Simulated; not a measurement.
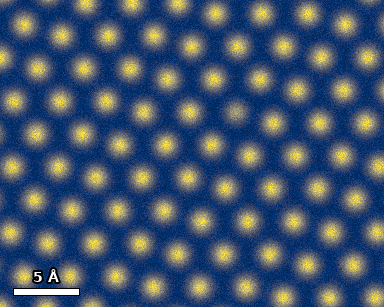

HAADF-like image of Y (R-3m, No. 166) along [100]. The image is simulated as a sum over atoms of Z^1.7, blurred by a 1.30 Å probe (no channelling). The probe carries 15 % of its weight in a tail 2.5 times as wide. The display is stretched by a gamma of 0.8; percentages refer to the linear signal. Shot noise was added.

The sample is 3 repeats (10.9 Å) thick. One point defect was put into the perfect crystal, without relaxing the atoms around it. Brightness is counted from the darkest point of the image. Host structure: the geometry relaxed with the program, DFT r2SCAN, scalar-relativistic, plane waves, PAW.

**Where is the defect (in Å from the left and the top edge), and what does its contrast suggest?**

At about 18 Å from the left and 9 Å from the top. The column is dimmer, which points to a vacancy or a lighter atom. The column holds 3 atoms (Y) through the sample, and one Y atom is missing, so its peak drops to about 65 % of that of its equals.

Timing: the r2SCAN cell relaxation behind this (3 atoms in its input) took 1.8 min on one thread (processor not recorded). The program was a development build.
